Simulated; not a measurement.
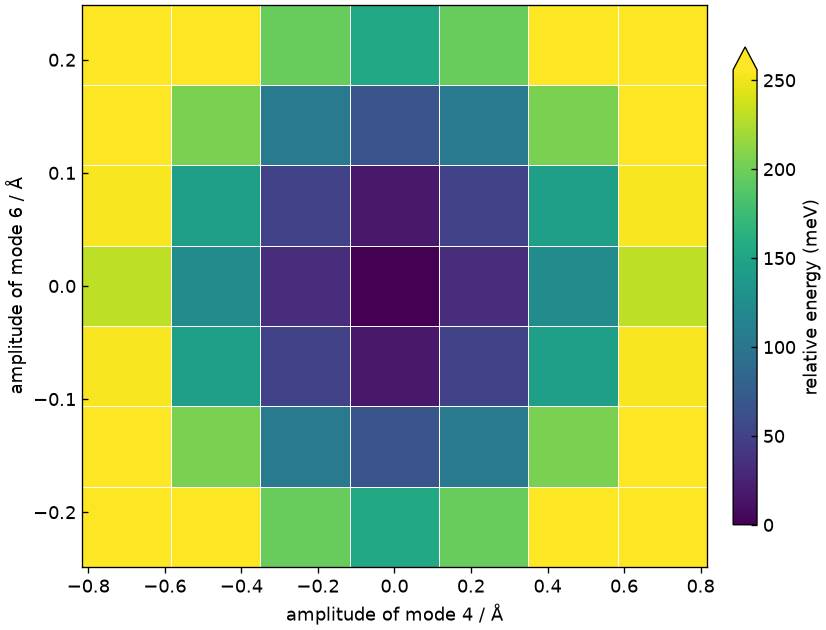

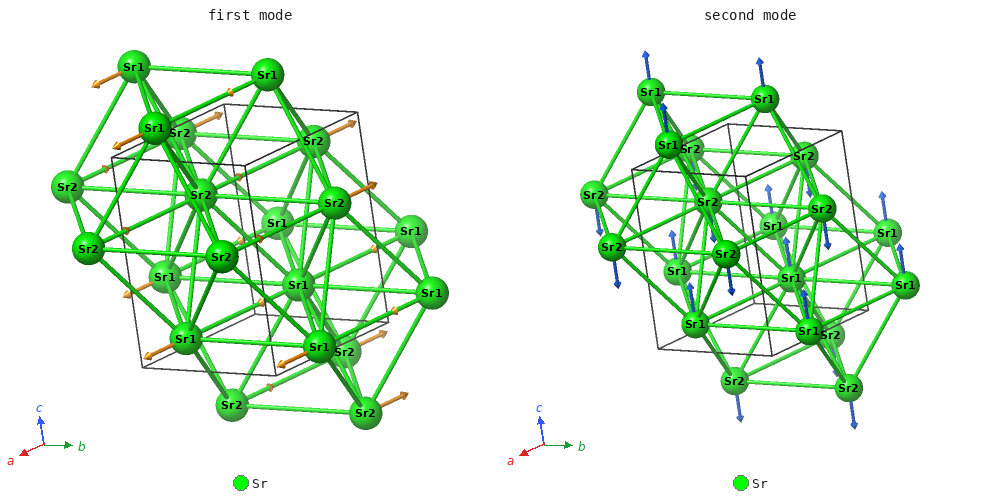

Energy landscape of Sr (P6_3/mmc, No. 194; 2 atoms in the cell). The energy is mapped over two normal modes frozen in (zone-centre modes of the 2-atom cell of this scan). First axis: amplitude of mode 4 (42 cm⁻¹), largest displacement. Second axis: amplitude of mode 6 (101 cm⁻¹), largest displacement. Nothing is relaxed (the cell and all other modes fixed). Grid: 7 × 7 points; 16 points were computed and 33 follow by symmetry. Points are written as (first, second). All energies are given in meV per cell relative to the lowest grid point. All numbers below come from DFT LDA, scalar-relativistic, plane waves, PAW. Settings: cutoff 420 eV, k-mesh 12×12×8 in the order of the run's cell vectors, gaussian smearing 0.15 eV, no spin polarisation.

In the figure: one coloured cell a grid point, one colour for all values above the top of the scale. The second picture is the structure at the lowest point

**Describe this landscape.**

The lowest grid point is at (0.000 Å, 0.000 Å). No other kind of well shows on this grid. The highest grid point, (−0.700 Å, −0.213 Å), lies 441 meV above the lowest.

The values on the grid:

| second ↓, first → | −0.700 | −0.467 | −0.233 | 0.000 | 0.233 | 0.467 | 0.700 |
| --- | --- | --- | --- | --- | --- | --- | --- |
| 0.213 | 441 | 309 | 196 | 153 | 196 | 309 | 441 |
| 0.142 | 323 | 205 | 105 | 67 | 105 | 205 | 323 |
| 0.071 | 253 | 143 | 50 | 17 | 50 | 143 | 253 |
| 0.000 | 231 | 123 | 32 | 0 | 32 | 123 | 231 |
| −0.071 | 253 | 143 | 50 | 17 | 50 | 143 | 253 |
| −0.142 | 323 | 205 | 105 | 67 | 105 | 205 | 323 |
| −0.213 | 441 | 309 | 196 | 153 | 196 | 309 | 441 |

Each point was launched as `dft run input.yaml --threads 1 --pin off --max-ram 2048MiB --backend cpu --events-out ev --progress --plain --runs-dir out`. The whole map (16 points run) took 6.3 min on 1 thread of Arm Neoverse V2 (shared host).
